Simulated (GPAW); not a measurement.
# BN (Pnma) in GPAW: further runs

The runs below take BN through band structure, single point, with LDA, r2SCAN, TB-mBJ.

Everything below comes from runs of GPAW 26.7.0. Logs are shortened: lines on timing, memory, paths and dates and some standing lists are left out, and cuts for length are marked. The log counts tension as positive stress, the text compression.

## 1. Starting point

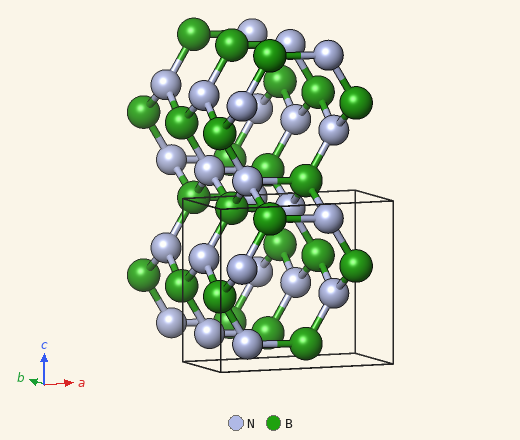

The structure, seen slightly off an axis (nitrogen light blue, boron green).

Measurements of this composition are mostly on another form, of space group No. 194.

## 2. Band structure, LDA

run.py reads:

```python
from ase import Atoms
from ase.dft.bandgap import bandgap
from ase.io import write
from ase.units import GPa
from gpaw import GPAW, PW

atoms = Atoms(['N', 'N', 'N', 'N', 'B', 'B', 'B', 'B'],
              cell=[[4.880089, 0.0, 0.0],
                    [0.0, 2.591464, 0.0],
                    [0.0, 0.0, 4.292049]],
              scaled_positions=[[0.32113, 0.75, 0.106486],
                                [0.67887, 0.25, 0.893514],
                                [0.17887, 0.25, 0.606486],
                                [0.82113, 0.75, 0.393514],
                                [0.340413, 0.25, 0.907096],
                                [0.159587, 0.75, 0.407096],
                                [0.840413, 0.25, 0.592904],
                                [0.659587, 0.75, 0.092904]],
              pbc=True)

calc = GPAW(mode=PW(800),
            xc='LDA',
            kpts={'size': (4, 7, 4), 'gamma': True},
            occupations={'name': 'fermi-dirac', 'width': 0.05},
            nbands=32,
            convergence={'density': 1e-05, 'energy': 1e-05},
            maxiter=150,
            txt='gpaw.txt')
atoms.calc = calc
energy = atoms.get_potential_energy()
forces = atoms.get_forces()
stress = atoms.get_stress()
calc.write('gs.gpw')
write('result.traj', atoms)
print(f'Energy: {energy:.6f} eV')
print('Forces (eV/A):')
print(forces.round(4))
print('Stress (GPa):', (stress / GPa).round(3))
print('Fermi level:', round(calc.get_fermi_level(), 4), 'eV')
print(f'Gap: {bandgap(calc)[0]:.4f} eV, direct: {bandgap(calc, direct=True)[0]:.4f} eV')

path = atoms.cell.bandpath('GXSYGZURTZ,YT,UX,SR', npoints=100, eps=1e-4)
bs_calc = calc.fixed_density(kpts=path, symmetry='off', nbands=47,
                             convergence={'bands': 'CBM+6.0', 'eigenstates': 1e-6}, txt='bands.txt')
bs = bs_calc.band_structure()
bs.write('bs.json')
print(f'Gap on the path: {bandgap(bs_calc)[0]:.4f} eV')
```

Potentials or basis: the program's PAW data sets (release 1.2.1) made for this functional, pw.

The run is started by

```sh
$ OMP_NUM_THREADS=1 python run.py
```

gpaw.txt:

```text
__  _  _
 | _ |_)|_||  |
 |__||  | ||/\| - 26.7.0

Input parameters:
  mode=PW(ecut=800.0),
  convergence={'density': 1e-05, 'energy': 1e-05},
  kpts=MonkhorstPack(size=(4, 7, 4), gamma=True),
  maxiter=150,
  nbands=32,
  occupations=Occupations(name='fermi-dirac', width=0.05),
  xc=XC(name='LDA')

Diagonalizing LCAO Hamiltonian
Converting LCAO to pw mode
   .-----------.
  /|           |
 * |  B   N    |
 | |N          |
 | |        B  |
 | .--N---B----.
 |/           /
 *-----------*

Atoms  # Å, Bohr magnetons
|   | symbol |        x |        y |        z |    initial magnetic moments |
|---|--------|----------|----------|----------|-----------------------------|
| 0 |      N | 1.567143 | 1.943598 | 0.457043 | ( 0.0000,  0.0000,  0.0000) |
| 1 |      N | 3.312946 | 0.647866 | 3.835006 | ( 0.0000,  0.0000,  0.0000) |
| 2 |      N | 0.872902 | 0.647866 | 2.603068 | ( 0.0000,  0.0000,  0.0000) |
| 3 |      N | 4.007187 | 1.943598 | 1.688981 | ( 0.0000,  0.0000,  0.0000) |
| 4 |      B | 1.661246 | 0.647866 | 3.893300 | ( 0.0000,  0.0000,  0.0000) |
| 5 |      B | 0.778799 | 1.943598 | 1.747276 | ( 0.0000,  0.0000,  0.0000) |
| 6 |      B | 4.101290 | 0.647866 | 2.544773 | ( 0.0000,  0.0000,  0.0000) |
| 7 |      B | 3.218843 | 1.943598 | 0.398749 | ( 0.0000,  0.0000,  0.0000) |

Unit cell  # Å
| periodic |        x |        y |        z |  lengths |    angles |
|----------|----------|----------|----------|----------|-----------|
|      yes | 4.880089 | 0.000000 | 0.000000 | 4.880089 | 90.000000 |
|      yes | 0.000000 | 2.591464 | 0.000000 | 2.591464 | 90.000000 |
|      yes | 0.000000 | 0.000000 | 4.292049 | 4.292049 | 90.000000 |

Number of symmetries: 2
Symmetry operations  # r_c * U_cc + t_c -> r_c
|   | kind |            matrix            |
|---|------|------------------------------|
| 0 |  E   |  1, 0, 0,  0, 1, 0,  0, 0, 1 |
| 1 |  i   | -1, 0, 0,  0,-1, 0,  0, 0,-1 |

BZ-sampling:
  Number of BZ points: 112
  Number of IBZ points: 58

  Monkhorst-Pack size: [4, 7, 4]
  Monkhorst-Pack shift: [0.125, 0.0, 0.125]

K-points  # in reciprocal-cell coordinates
|     |                                coordinates |     weight |
|-----|--------------------------------------------|------------|
|   0 | (  0.00000000,   0.00000000,   0.00000000) | 0.00892857 |
|   1 | (  0.00000000,   0.00000000,   0.25000000) | 0.01785714 |
|   2 | (  0.00000000,   0.00000000,   0.50000000) | 0.00892857 |
|   3 | (  0.00000000,   0.14285714,  -0.25000000) | 0.01785714 |
|   4 | (  0.00000000,   0.14285714,   0.00000000) | 0.01785714 |
|   5 | (  0.00000000,   0.14285714,   0.25000000) | 0.01785714 |
|   6 | (  0.00000000,   0.14285714,   0.50000000) | 0.01785714 |
|   7 | (  0.00000000,   0.28571429,  -0.25000000) | 0.01785714 |
|   8 | (  0.00000000,   0.28571429,   0.00000000) | 0.01785714 |
|   9 | (  0.00000000,   0.28571429,   0.25000000) | 0.01785714 |
| ... |                                            |            |
|  57 | (  0.50000000,   0.42857143,   0.50000000) | 0.01785714 |

Plane wave coefficients: 2816
Cutoff: 800.0 eV

Spin-components: 1 (collinear spins)
Bands:           32
Projectors:      40
Spin-degeneracy: 2
Datatype:        complex128

Parallelization:
  kpt:    1
  domain: 1
  band:   1

Density:
  Valence electrons: 32.0
  Components: 1
  Grid points: [32 18 28]
  Charge: 0.0  # |e|

Potential:
  Grid points: [32 18 28]

species:
  N:
    name:    Nitrogen
    Z:       7.0
    valence: 5
    core:    2
    charge:  0.0  # [|e|]
    compensation charges:
      type: gauss
      rc: 0.18  # [Å]
      lmax: 2
    cutoffs:
      filter: 1.11  # [Å]
      core: 0.96  # [Å]
    projectors
    | kind |    occ | energy [eV] | rcut [Å] |
    |------|--------|-------------|----------|
    |   2s |  2.000 |     -18.420 |    0.603 |
    |   2p |  3.000 |      -7.237 |    0.529 |
    |    s |        |       8.791 |    0.603 |
    |    p |        |      19.974 |    0.529 |
    |    d |        |       0.000 |    0.577 |

    Using partial waves for N as LCAO basis

  B:
    name:    Boron
    Z:       5.0
    valence: 3
    core:    2
    charge:  0.0  # [|e|]
    compensation charges:
      type: gauss
      rc: 0.20  # [Å]
      lmax: 2
    cutoffs:
      filter: 1.14  # [Å]
      core: 1.42  # [Å]
    projectors
    | kind |    occ | energy [eV] | rcut [Å] |
    |------|--------|-------------|----------|
    |   2s |  2.000 |      -9.383 |    0.635 |
    |   2p |  1.000 |      -3.714 |    0.635 |
    |    s |        |      17.828 |    0.635 |
    |    p |        |      23.498 |    0.635 |
    |    d |        |       0.000 |    0.635 |

    Using partial waves for B as LCAO basis

Reference energy: -8533.954910  # eV

eigensolver:
  PPCG
  Converge bands: occupied
  niter=2

density mixing:
  MSR1-Mixer
  Pratt-step length: 0.05
  Maximum mixing coefficient: 0.75
  Old densities: 10
  SVD Regularization: 0.005
  Good broyden scale: 1.0
  Trust region scale: 1.0
  Backstep threshold: 4.0
  History deletion threshold: 6.0
  Fourier metric: weight=20.0, sigma=0.015

occupation numbers:
  Fermi-Dirac:
    width: 0.0500  # eV

poisson solver:
  ecut: 6400.0  # eV

xc functional:
  name: None

convergence criteria:
- Maximum integral of absolute [dens]ity change: 1e-05 electrons / valence electron
- Maximum [total energy] change in last 3 cyles: 1e-05 eV / valence electron
- Maximum integral of absolute [eigenst]ate change: 4e-08 eV^2 / valence electron
maximum number of iterations: 150

SCF iterations
|iter     | |      energy | eigst |  dens |
|---------|-|-------------|-------|-------|
|iter:   1| |  -80.636773 | +0.31 |       |
|iter:   2| |  -79.719344 | -1.52 | -0.71 |
|iter:   3| |  -76.101559 | -0.96 | -0.76 |
|iter:   4| |  -76.009707 | -2.46 | -1.38 |
|iter:   5| |  -76.000286 | -3.19 | -1.81 |
|iter:   6| |  -76.000330 | -4.82 | -2.50 |
|iter:   7| |  -76.000336c| -6.20 | -3.25 |
|iter:   8| |  -76.000337c| -7.91c| -4.23 |
|iter:   9| |  -76.000337c| -8.15c| -4.69 |
|iter:  10| |  -76.000337c| -9.07c| -5.88c|

Converged in 10 steps
Energy contributions relative to reference atoms: (reference = -8533.954910)

Energy contributions:
  Kinetic:          62.830388
  Coulomb:         -60.089261
  Zero:              0.405287
  External:          0.000000
  Xc:              -79.146752
  Entropy:          -0.000000
  Spinorbit:         0.000000
  ----------------------------
  Free energy:     -76.000337
  Extrapolated:    -76.000337

dipole moment: (0.000010, 0.000005, 0.000009)  # |e|*Ang

Fermi level: 9.646
Eigenvalues  # (at kpt = [0.000, 0.000, 0.000])
| band index |      eig [eV] | occ [0-2] |
|------------|---------------|-----------|
|          0 |       -11.765 |     2.000 |
|        ... |               |           |
|          8 |         2.608 |     2.000 |
|          9 |         3.138 |     2.000 |
|         10 |         5.046 |     2.000 |
|         11 |         5.244 |     2.000 |
|         12 |         6.711 |     2.000 |
|         13 |         7.352 |     2.000 |
[... 8 lines left out ...]
|         22 |        16.573 |     0.000 |
|         23 |        17.811 |     0.000 |
|        ... |               |           |
|         31 |        24.767 |     0.000 |

Gap: 5.641 eV
Transition (v -> c):
  (s=0, k=0, n=15, [0.00, 0.00, 0.00]) -> (s=0, k=45, n=16, [0.50, 0.00, 0.50])
Direct/indirect transitions are different
Direct gap: 6.085 eV
Transition at: (s=0, k=29, n=15, [0.25, 0.00, 0.25])

Forces  # eV/Ang
|        x |        y |        z |
|----------|----------|----------|
|  0.12217 |  0.00000 | -0.00504 |  # N    0
| -0.12217 | -0.00000 |  0.00504 |  # N    1
| -0.12217 | -0.00000 | -0.00504 |  # N    2
|  0.12217 |  0.00000 |  0.00504 |  # N    3
|  0.00524 | -0.00000 |  0.02122 |  # B    4
| -0.00524 |  0.00000 |  0.02122 |  # B    5
|  0.00524 | -0.00000 | -0.02122 |  # B    6
| -0.00524 |  0.00000 | -0.02122 |  # B    7

Stress tensor  # eV/Ang^3
|         x |         y |         z |
|-----------|-----------|-----------|
|  0.074519 | -0.000000 | -0.000000 |
| -0.000000 |  0.084078 | -0.000000 |
| -0.000000 | -0.000000 |  0.080129 |

# Writing to gs.gpw (mode='')
```

Wall time 6.1 min (1 thread of Intel Xeon at 2.50GHz (Skylake/Cascade Lake), shared host); peak memory 0.62 GiB.

What came out:

```yaml
Free_energy: -76.0003 eV
Pressure: -12.7 GPa
Largest_force: 0.122 eV/Å
Band_gap_on_the_k_mesh: 5.64 eV, indirect (least direct gap 6.09 eV)
Band_gap_along_the_path: 5.64 eV, indirect (least direct gap 6.15 eV)
```

Forces in eV/Å, atoms in the order of the input:
```
N    0.122  0.000 -0.005
N   -0.122  0.000  0.005
N   -0.122  0.000 -0.005
N    0.122  0.000  0.005
B    0.005  0.000  0.021
B   -0.005  0.000  0.021
B    0.005  0.000 -0.021
B   -0.005  0.000 -0.021
```

Levels at the corners of the path, in eV from the valence-band top:
```
point  band 14  band 15  band 16  band 17  band 18  band 19
    Γ    -0.32    -0.19     0.00     6.47     7.11     8.01
    X    -4.24    -2.15    -2.15     6.11     6.11     8.33
    S    -2.43    -0.75    -0.75     8.10     8.10     8.10
    Y    -1.46    -1.36    -1.36     6.12     6.12     8.46
    Γ    -0.32    -0.19     0.00     6.47     7.11     8.01
    Z    -1.17    -0.73    -0.73     5.88     5.88     8.21
    U    -2.77    -2.77    -2.77     7.17     7.17     7.17
    R    -2.67    -2.67    -2.67     8.12     8.12     8.12
    T    -1.50    -1.26    -1.26     5.64     5.64     8.54
    Z    -1.17    -0.73    -0.73     5.88     5.88     8.21
    Y    -1.46    -1.36    -1.36     6.12     6.12     8.46
    T    -1.50    -1.26    -1.26     5.64     5.64     8.54
    U    -2.77    -2.77    -2.77     7.17     7.17     7.17
    X    -4.24    -2.15    -2.15     6.11     6.11     8.33
    S    -2.43    -0.75    -0.75     8.10     8.10     8.10
    R    -2.67    -2.67    -2.67     8.12     8.12     8.12
```

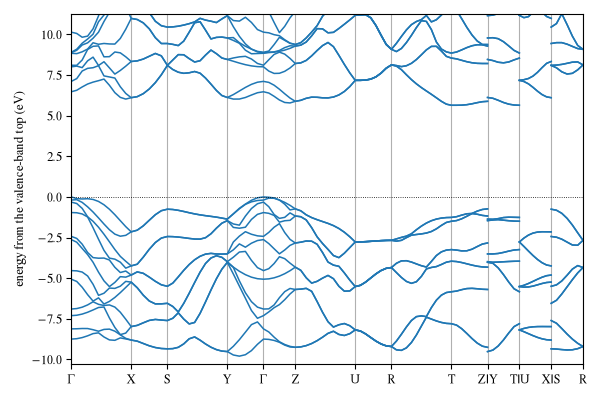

Bands along the path. Deeper bands lie below the picture.

As with any semilocal functional, this LDA gap is likely too small.

[end of part 1 of 2]
